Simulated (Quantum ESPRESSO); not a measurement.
# La (Im-3m) in Quantum ESPRESSO: settings compared, part 3 of 3

Quantum ESPRESSO 7.5. The steps go on from the part before.

### Step 4. Phonon dispersion, PBEsol

pw.in reads:

```
&CONTROL
  calculation = 'scf'
  prefix = 'pwscf'
  outdir = './tmp'
  pseudo_dir = './pseudo'
  tprnfor = .true.
  tstress = .true.
  disk_io = 'low'
/
&SYSTEM
  ibrav = 0
  nat = 1
  ntyp = 1
  ecutwfc = 45
  ecutrho = 360
  nbnd = 11
  occupations = 'smearing'
  smearing = 'mv'
  degauss = 0.01469973
/
&ELECTRONS
  conv_thr = 2d-10
  electron_maxstep = 120
  mixing_beta = 0.5
/
ATOMIC_SPECIES
La   138.9055 la_pbesol_v1.uspp.F.UPF
CELL_PARAMETERS angstrom
  -2.1238310710    2.1238310710    2.1238310710
   2.1238310710   -2.1238310710    2.1238310710
   2.1238310710    2.1238310710   -2.1238310710
ATOMIC_POSITIONS angstrom
La     0.0000000000    0.0000000000    0.0000000000
K_POINTS automatic
10 10 10 0 0 0
```

relax.in reads:

```
&CONTROL
  calculation = 'vc-relax'
  prefix = 'pwscf'
  outdir = './tmp'
  pseudo_dir = './pseudo'
  tprnfor = .true.
  tstress = .true.
  disk_io = 'low'
  nstep = 40
  forc_conv_thr = 0.0001
  etot_conv_thr = 1d-06
/
&SYSTEM
  ibrav = 0
  nat = 1
  ntyp = 1
  ecutwfc = 45
  ecutrho = 360
  nbnd = 11
  occupations = 'smearing'
  smearing = 'mv'
  degauss = 0.01469973
/
&ELECTRONS
  conv_thr = 2d-10
  electron_maxstep = 120
  mixing_beta = 0.5
/
&IONS
  ion_dynamics = 'bfgs'
/
&CELL
  cell_dynamics = 'bfgs'
  press = 0
  press_conv_thr = 0.2
/
ATOMIC_SPECIES
La   138.9055 la_pbesol_v1.uspp.F.UPF
CELL_PARAMETERS angstrom
  -2.1238310710    2.1238310710    2.1238310710
   2.1238310710   -2.1238310710    2.1238310710
   2.1238310710    2.1238310710   -2.1238310710
ATOMIC_POSITIONS angstrom
La     0.0000000000    0.0000000000    0.0000000000
K_POINTS automatic
10 10 10 0 0 0
```

scf2.in reads:

```
&CONTROL
  calculation = 'scf'
  prefix = 'pwscf'
  outdir = './tmp'
  pseudo_dir = './pseudo'
  tprnfor = .true.
  tstress = .true.
  disk_io = 'low'
/
&SYSTEM
  ibrav = 0
  nat = 1
  ntyp = 1
  ecutwfc = 45
  ecutrho = 360
  nbnd = 11
  occupations = 'smearing'
  smearing = 'mv'
  degauss = 0.01469973
/
&ELECTRONS
  conv_thr = 1d-13
  electron_maxstep = 120
  mixing_beta = 0.5
  startingpot = 'file'
  startingwfc = 'file'
/
ATOMIC_SPECIES
La   138.9055 la_pbesol_v1.uspp.F.UPF
CELL_PARAMETERS angstrom
  -2.0568981299    2.0568981299    2.0568981299
   2.0568981299   -2.0568981299    2.0568981299
   2.0568981299    2.0568981299   -2.0568981299
ATOMIC_POSITIONS angstrom
La     0.0000000000    0.0000000000    0.0000000000
K_POINTS automatic
10 10 10 0 0 0
```

ph.in reads:

```
phonon_bands of La
&INPUTPH
  prefix = 'pwscf'
  outdir = './tmp'
  tr2_ph = 1d-18
  fildyn = 'dyn'
  niter_ph = 90
  alpha_mix(1) = 0.4
  ldisp = .true.
  nq1 = 2
  nq2 = 2
  nq3 = 2
/
```

q2r.in reads:

```
&INPUT
  fildyn = 'dyn'
  zasr = 'crystal'
  flfrc = 'fc'
/
```

matdyn.in reads:

```
&INPUT
  asr = 'crystal'
  flfrc = 'fc'
  flfrq = 'freq'
  q_in_cryst_coord = .true.
  flvec = ' '
/
80
 0.0000000000  0.0000000000  0.0000000000
 0.0312500000 -0.0312500000  0.0312500000
 0.0625000000 -0.0625000000  0.0625000000
 0.0937500000 -0.0937500000  0.0937500000
 0.1250000000 -0.1250000000  0.1250000000
 0.1562500000 -0.1562500000  0.1562500000
 0.1875000000 -0.1875000000  0.1875000000
 0.2187500000 -0.2187500000  0.2187500000
 0.2500000000 -0.2500000000  0.2500000000
 0.2812500000 -0.2812500000  0.2812500000
 0.3125000000 -0.3125000000  0.3125000000
 0.3437500000 -0.3437500000  0.3437500000
 0.3750000000 -0.3750000000  0.3750000000
 0.4062500000 -0.4062500000  0.4062500000
 0.4375000000 -0.4375000000  0.4375000000
 0.4687500000 -0.4687500000  0.4687500000
 0.5000000000 -0.5000000000  0.5000000000
 0.4545454545 -0.4545454545  0.5000000000
 0.4090909091 -0.4090909091  0.5000000000
 0.3636363636 -0.3636363636  0.5000000000
 0.3181818182 -0.3181818182  0.5000000000
 0.2727272727 -0.2727272727  0.5000000000
 0.2272727273 -0.2272727273  0.5000000000
 0.1818181818 -0.1818181818  0.5000000000
 0.1363636364 -0.1363636364  0.5000000000
 0.0909090909 -0.0909090909  0.5000000000
 0.0454545455 -0.0454545455  0.5000000000
 0.0000000000  0.0000000000  0.5000000000
 0.0000000000  0.0000000000  0.4583333333
 0.0000000000  0.0000000000  0.4166666667
 0.0000000000  0.0000000000  0.3750000000
 0.0000000000  0.0000000000  0.3333333333
 0.0000000000  0.0000000000  0.2916666667
 0.0000000000  0.0000000000  0.2500000000
 0.0000000000  0.0000000000  0.2083333333
 0.0000000000  0.0000000000  0.1666666667
 0.0000000000  0.0000000000  0.1250000000
 0.0000000000  0.0000000000  0.0833333333
 0.0000000000  0.0000000000  0.0416666667
 0.0000000000  0.0000000000  0.0000000000
 0.0166666667  0.0166666667  0.0166666667
 0.0333333333  0.0333333333  0.0333333333
 0.0500000000  0.0500000000  0.0500000000
 0.0666666667  0.0666666667  0.0666666667
 0.0833333333  0.0833333333  0.0833333333
 0.1000000000  0.1000000000  0.1000000000
 0.1166666667  0.1166666667  0.1166666667
 0.1333333333  0.1333333333  0.1333333333
 0.1500000000  0.1500000000  0.1500000000
 0.1666666667  0.1666666667  0.1666666667
 0.1833333333  0.1833333333  0.1833333333
 0.2000000000  0.2000000000  0.2000000000
 0.2166666667  0.2166666667  0.2166666667
 0.2333333333  0.2333333333  0.2333333333
 0.2500000000  0.2500000000  0.2500000000
 0.2666666667  0.2000000000  0.2666666667
 0.2833333333  0.1500000000  0.2833333333
 0.3000000000  0.1000000000  0.3000000000
 0.3166666667  0.0500000000  0.3166666667
 0.3333333333  0.0000000000  0.3333333333
 0.3500000000 -0.0500000000  0.3500000000
 0.3666666667 -0.1000000000  0.3666666667
 0.3833333333 -0.1500000000  0.3833333333
 0.4000000000 -0.2000000000  0.4000000000
 0.4166666667 -0.2500000000  0.4166666667
 0.4333333333 -0.3000000000  0.4333333333
 0.4500000000 -0.3500000000  0.4500000000
 0.4666666667 -0.4000000000  0.4666666667
 0.4833333333 -0.4500000000  0.4833333333
 0.5000000000 -0.5000000000  0.5000000000
 0.2500000000  0.2500000000  0.2500000000
 0.2222222222  0.2222222222  0.2777777778
 0.1944444444  0.1944444444  0.3055555556
 0.1666666667  0.1666666667  0.3333333333
 0.1388888889  0.1388888889  0.3611111111
 0.1111111111  0.1111111111  0.3888888889
 0.0833333333  0.0833333333  0.4166666667
 0.0555555556  0.0555555556  0.4444444444
 0.0277777778  0.0277777778  0.4722222222
 0.0000000000  0.0000000000  0.5000000000
```

matdyn_dos.in reads:

```
&INPUT
  asr = 'crystal'
  flfrc = 'fc'
  dos = .true.
  fldos = 'phdos'
  nk1 = 15
  nk2 = 15
  nk3 = 15
  deltaE = 0.5
  flvec = ' '
  flfrq = ' '
/
```

matdyn_mesh.in reads:

```
&INPUT
  asr = 'crystal'
  flfrc = 'fc'
  flfrq = 'mesh'
  q_in_cryst_coord = .true.
  flvec = ' '
/
1000
 0.05000000  0.05000000  0.05000000
 0.05000000  0.05000000  0.15000000
 0.05000000  0.05000000  0.25000000
[... 997 further points of the even 10 x 10 x 10 mesh, shifted by half a step ...]
```

Potentials or basis: GBRV 1.5 PBEsol.

Command:

```
$ OMP_NUM_THREADS=1 pw.x -in pw.in > pw.out
$ OMP_NUM_THREADS=1 pw.x -in relax.in > relax.out
$ OMP_NUM_THREADS=1 pw.x -in scf2.in > scf2.out
$ OMP_NUM_THREADS=1 ph.x -in ph.in > ph.out
$ OMP_NUM_THREADS=1 q2r.x -in q2r.in > q2r.out
$ OMP_NUM_THREADS=1 matdyn.x -in matdyn.in > matdyn.out
$ OMP_NUM_THREADS=1 matdyn.x -in matdyn_dos.in > matdyn_dos.out
$ OMP_NUM_THREADS=1 matdyn.x -in matdyn_mesh.in > matdyn_mesh.out
```

pw.out:

```text
This program is part of the open-source Quantum ESPRESSO suite
     for quantum simulation of materials; please cite
[... 9 lines left out ...]
     --------------------
     sticks:   dense  smooth     PW     G-vecs:    dense   smooth      PW
     Sum        1299     649    233                29797    10473    2315

     Using Slab Decomposition

     bravais-lattice index     =            0
     lattice parameter (alat)  =       6.9515  a.u.
     unit-cell volume          =     258.5928 (a.u.)^3
     number of atoms/cell      =            1
     number of atomic types    =            1
     number of electrons       =        11.00
     number of Kohn-Sham states=           11
     kinetic-energy cutoff     =      45.0000  Ry
     charge density cutoff     =     360.0000  Ry
     scf convergence threshold =      2.0E-10
     mixing beta               =       0.5000
     number of iterations used =            8  plain     mixing
     Exchange-correlation= SLA  PW   PSX  PSC
                           (   1   4  10   8   0   0   0)

     celldm(1)=   6.951515  celldm(2)=   0.000000  celldm(3)=   0.000000
     celldm(4)=   0.000000  celldm(5)=   0.000000  celldm(6)=   0.000000

     crystal axes: (cart. coord. in units of alat)
               a(1) = (  -0.577350   0.577350   0.577350 )
               a(2) = (   0.577350  -0.577350   0.577350 )
               a(3) = (   0.577350   0.577350  -0.577350 )

     reciprocal axes: (cart. coord. in units 2 pi/alat)
               b(1) = ( -0.000000  0.866025  0.866025 )
               b(2) = (  0.866025 -0.000000  0.866025 )
               b(3) = (  0.866025  0.866025  0.000000 )

     PseudoPot. # 1 for La read from file:
     la_pbesol_v1.uspp.F.UPF
     Pseudo is Ultrasoft + core correction, Zval = 11.0
     Generated by new atomic code, or converted to UPF format
     Using radial grid of  995 points,  8 beta functions with:
                l(1) =   0
                l(2) =   0
                l(3) =   1
                l(4) =   1
                l(5) =   2
                l(6) =   2
                l(7) =   3
                l(8) =   3
     Q(r) pseudized with  8 coefficients,  rinner =    1.700   1.700   1.700
                                                       1.700   1.700   1.700
                                                       1.700

     atomic species   valence    mass     pseudopotential
     La               11.00   138.90550     La( 1.00)

     48 Sym. Ops., with inversion, found

   Cartesian axes

     site n.     atom                  positions (alat units)
         1        La     tau(   1) = (   0.0000000   0.0000000   0.0000000  )

     number of k points=    47  Marzari-Vanderbilt smearing, width (Ry)=  0.0147
                       cart. coord. in units 2pi/alat
        k(    1) = (   0.0000000   0.0000000   0.0000000), wk =   0.0020000
        k(    2) = (   0.0866025   0.0866025   0.0000000), wk =   0.0240000
        k(    3) = (   0.1732051   0.1732051   0.0000000), wk =   0.0240000
        k(    4) = (   0.2598076   0.2598076   0.0000000), wk =   0.0240000
        k(    5) = (   0.3464102   0.3464102   0.0000000), wk =   0.0240000
        k(    6) = (  -0.4330127  -0.4330127   0.0000000), wk =   0.0120000
[... 39 lines left out ...]
        k(   46) = (  -0.8660254  -0.0866025  -0.0866025), wk =   0.0240000
        k(   47) = (  -0.8660254  -0.8660254  -0.8660254), wk =   0.0020000

     Dense  grid:    29797 G-vectors     FFT dimensions: (  45,  45,  45)

     Smooth grid:    10473 G-vectors     FFT dimensions: (  30,  30,  30)

     Check: negative core charge=   -0.000001

     Initial potential from superposition of free atoms

     starting charge      10.9706, renormalised to      11.0000

     negative rho (up, down):  7.546E-02 0.000E+00
     Starting wfcs are   20 randomized atomic wfcs

     Self-consistent Calculation

     iteration #  1     ecut=    45.00 Ry     beta= 0.50
     Davidson diagonalization with overlap
     ethr =  1.00E-02,  avg # of iterations =  1.8

     Threshold (ethr) on eigenvalues was too large:
     Diagonalizing with lowered threshold

     Davidson diagonalization with overlap
     ethr =  2.99E-05,  avg # of iterations =  4.2

     negative rho (up, down):  6.741E-02 0.000E+00

     total energy              =    -102.17687264 Ry
     estimated scf accuracy    <       0.00545233 Ry

     iteration #  2     ecut=    45.00 Ry     beta= 0.50
     Davidson diagonalization with overlap
     ethr =  4.96E-05,  avg # of iterations =  1.9
[... 51 lines left out ...]
     iteration #  8     ecut=    45.00 Ry     beta= 0.50
     Davidson diagonalization with overlap
     ethr =  1.56E-10,  avg # of iterations =  2.9

     negative rho (up, down):  5.850E-02 0.000E+00

     End of self-consistent calculation

          k = 0.0000 0.0000 0.0000 (  1289 PWs)   bands (ev):

   -22.2490  -5.2040  -5.2040  -5.2040   7.4475  12.1660  12.1660  12.1660
    12.2976  12.2976  12.2977

          k = 0.0866 0.0866 0.0000 (  1334 PWs)   bands (ev):

   -22.2319  -5.3402  -5.2441  -5.2056   7.7484  11.7990  11.8122  12.2853
    12.2898  12.5255  12.5465
[... 8 lines left out ...]
   -22.1297  -6.0671  -5.4694  -5.2150   9.0143  10.9166  11.4808  12.2673
    12.5675  12.6893  12.8303

          k = 0.3464 0.3464 0.0000 (  1316 PWs)   bands (ev):

   -22.0830  -6.3616  -5.5656  -5.2195   9.0028  10.6389  12.1270  12.2862
    12.6095  12.7754  12.8783

          k =-0.4330-0.4330 0.0000 (  1312 PWs)   bands (ev):

   -22.0649  -6.4701  -5.6016  -5.2212   8.9299  10.5418  12.2967  12.3431
    12.6219  12.8677  12.8925

          k = 0.1732 0.0866 0.0866 (  1323 PWs)   bands (ev):

   -22.2007  -5.5728  -5.2907  -5.2378   8.2776  11.4368  11.4776  12.2661
    12.4427  12.6590  12.6607

          k = 0.2598 0.1732 0.0866 (  1327 PWs)   bands (ev):
[... 71 lines left out ...]
   -22.1711  -5.6824  -5.3893  -5.3098   8.7423  11.3530  11.4968  11.9888
    12.3699  12.7228  12.7812

          k = 0.5196 0.3464 0.3464 (  1307 PWs)   bands (ev):

   -22.0499  -6.0296  -6.0296  -5.4932  10.2395  11.3367  11.3367  12.5464
    12.6774  12.6775  12.8819

          k =-0.0000-0.1732 0.3464 (  1324 PWs)   bands (ev):

   -22.1158  -6.0491  -5.5141  -5.3105   9.2864  11.1417  11.1704  12.1931
    12.5190  12.6684  12.8504

          k = 0.0866-0.0866 0.3464 (  1330 PWs)   bands (ev):

   -22.1228  -5.9279  -5.5151  -5.3733   9.4103  10.8847  11.4990  11.9908
    12.4693  12.6689  12.8263

          k = 0.0000-0.2598 0.4330 (  1316 PWs)   bands (ev):
[... 36 lines left out ...]
   -22.0518  -6.0564  -5.8410  -5.6705  10.7967  10.8201  11.5303  12.5712
    12.7256  12.7400  12.7917

          k = 0.0000 0.0000 0.3464 (  1325 PWs)   bands (ev):

   -22.1303  -5.7534  -5.4984  -5.4984   9.3849  11.0324  11.7599  11.7599
    12.2769  12.6847  12.8397

          k =-0.0000-0.0866 0.4330 (  1320 PWs)   bands (ev):

   -22.0790  -6.0077  -5.6285  -5.5445   9.9012  10.5333  11.6888  12.0219
    12.4190  12.5611  12.8922

          k = 0.0000-0.1732 0.5196 (  1316 PWs)   bands (ev):

   -22.0370  -6.2451  -5.7303  -5.5363   9.7350  10.6983  11.5378  11.9693
    12.5388  12.6608  12.9308

          k = 0.0866-0.0866 0.5196 (  1315 PWs)   bands (ev):
[... 11 lines left out ...]
   -22.0070  -6.2350  -5.9113  -5.5900   9.8137  10.3560  11.3818  12.2545
    12.5291  12.6703  12.9722

          k =-0.6928-0.1732-0.1732 (  1304 PWs)   bands (ev):

   -21.9956  -6.1160  -6.1160  -5.5893  10.0355  10.0355  11.1756  12.4777
    12.5884  12.5885  13.0114

          k =-0.0000-0.0000 0.5196 (  1320 PWs)   bands (ev):

   -22.0330  -6.0079  -5.7647  -5.7647   9.9430  10.1935  12.1482  12.1482
    12.3543  12.4206  12.9366

          k = 0.0000-0.0866 0.6062 (  1313 PWs)   bands (ev):

   -21.9953  -6.1392  -5.8710  -5.7995   9.5872  10.0043  12.1446  12.1753
    12.4842  12.5724  12.9828

          k =-0.8660-0.1732-0.1732 (  1320 PWs)   bands (ev):
[... 16 lines left out ...]
   -21.9481  -6.1042  -6.0215  -5.9890   9.0929   9.1742  12.4086  12.4740
    12.5467  12.5984  13.0518

          k =-0.8660-0.8660-0.8660 (  1312 PWs)   bands (ev):

   -21.9356  -6.0629  -6.0629  -6.0629   8.9286   8.9286  12.4341  12.5767
    12.5767  12.5767  13.0707

     the Fermi energy is    10.7580 ev

!    total energy              =    -102.17736201 Ry
     estimated scf accuracy    <          2.0E-10 Ry
     smearing contrib. (-TS)   =      -0.00171130 Ry
     internal energy E=F+TS    =    -102.17565071 Ry

     The total energy is F=E-TS. E is the sum of the following terms:
     one-electron contribution =      -5.92725747 Ry
     hartree contribution      =       7.41755753 Ry
     xc contribution           =     -48.80713186 Ry
     ewald contribution        =     -54.85881890 Ry

     convergence has been achieved in   8 iterations

     negative rho (up, down):  5.850E-02 0.000E+00

     Forces acting on atoms (cartesian axes, Ry/au):

     atom    1 type  1   force =     0.00000000    0.00000000    0.00000000

     Total force =     0.000000     Total SCF correction =     0.000000

     Computing stress (Cartesian axis) and pressure

     negative rho (up, down):  5.850E-02 0.000E+00
          total   stress  (Ry/bohr**3)                   (kbar)     P=      -23.51
  -0.00015984   0.00000000   0.00000000          -23.51        0.00        0.00
   0.00000000  -0.00015984   0.00000000            0.00      -23.51        0.00
   0.00000000   0.00000000  -0.00015984            0.00        0.00      -23.51

=------------------------------------------------------------------------------=
   JOB DONE.
=------------------------------------------------------------------------------=
```

Run time: 13 min. Hardware: 1 thread of Arm Neoverse V1, shared host; peak memory 0.32 GiB.

What came out:

```yaml
Free_energy: -1390.2212 eV
Relaxed_volume: 34.81 Å³/atom
Relaxed_cell: a = 3.563 Å, b = 3.563 Å, c = 3.563 Å, α = 109.47°, β = 109.47°, γ = 109.47°
Space_group_after_relaxing_to_0.05_Å: Im-3m (No. 229)
Pressure_after_relaxing: 0.0 GPa
Band_gap_on_the_k_mesh: none (metal or under the smearing width)
Highest_phonon_frequency: 62 cm⁻¹
Most_unstable_mode: 62i cm⁻¹
```

Step by step:
```tsv
step	energy change (eV)	largest force (eV/Å)	pressure (GPa)	volume (Å³)
1	0.0000	0.0000	-2.35	38.32
2	-0.0063	0.0000	-2.09	37.86
3	-0.0144	0.0000	-1.69	37.18
4	-0.0229	0.0000	-1.03	36.18
5	-0.0274	0.0000	0.08	34.71
6	-0.0275	0.0000	0.00	34.81
7	-0.0275	0.0000	0.00	34.81
```

Final structure:
```
La
1.0
    -2.05690    2.05690    2.05690
     2.05690   -2.05690    2.05690
     2.05690    2.05690   -2.05690
La
1
Direct
  0.00000 0.00000 0.00000
```

Phonon frequencies in cm⁻¹ (negative: imaginary):
| q point | frequencies |
| --- | --- |
| (0.000, 0.000, 0.000) | 0 0 0 |
| (0.219, -0.219, 0.219) | -18 -18 22 |
| (0.438, -0.438, 0.438) | 58 58 59 |
| (0.273, -0.273, 0.500) | 27 36 52 |
| (0.000, 0.000, 0.458) | -58 -44 33 |
| (0.000, 0.000, 0.167) | -29 -22 17 |
| (0.050, 0.050, 0.050) | -20 -20 14 |
| (0.167, 0.167, 0.167) | -54 -54 -19 |
| (0.283, 0.150, 0.283) | -61 -49 -49 |
| (0.400, -0.200, 0.400) | -8 43 43 |
| (0.250, 0.250, 0.250) | -55 -55 -55 |
| (0.056, 0.056, 0.444) | -59 -46 28 |

Phonon frequencies at the corners of the path (cm⁻¹, interpolated; i marks imaginary ones):
```csv
point,frequencies
Γ,0 0 0
H,62 62 62
N,58i 45i 34
P,55i 55i 55i
```

Phonon states per cell in windows of 10 cm⁻¹ (negative: imaginary):
| from (cm⁻¹) | total |
| --- | --- |
| -70 | 0.04 |
| -60 | 0.38 |
| -50 | 0.48 |
| -40 | 0.43 |
| -30 | 0.29 |
| -20 | 0.12 |
| -10 | 0.08 |
| 0 | 0.09 |
| 10 | 0.16 |
| 20 | 0.34 |
| 30 | 0.30 |
| 40 | 0.18 |
| 50 | 0.10 |
| 60 | 0.00 |

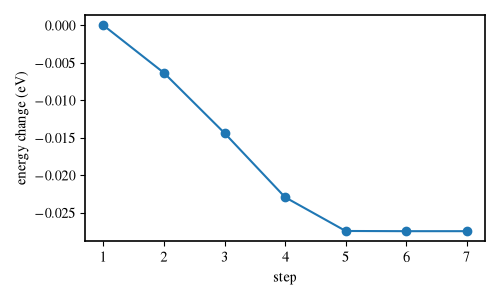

Energy along the run.

Caveat: some modes are imaginary; the q mesh is small, so phonon branches between its points and thermal values are rough. The run has no spin-orbit coupling, so splittings on La are missing.

### Step 5. The runs side by side

| level | potentials or basis | form of the LDA correlation | gap on the mesh (eV) | pressure (GPa) |
| --- | --- | --- | --- | --- |
| LDA | GBRV 1.5 LDA | PZ81 | none | 0.0 |
| PBE | GBRV 1.5 PBE | - | none | 0.0 |
| PBEsol | GBRV 1.5 PBEsol | - | none | 0.0 |

Alike in all rows: task phonon dispersion; no spin polarisation; cell relaxed; k mesh 10 × 10 × 10; cutoff (eV) 612; smearing cold 0.2 eV.

Caveats: some modes are imaginary.

Absolute energies hang on the potentials; compare differences alone.
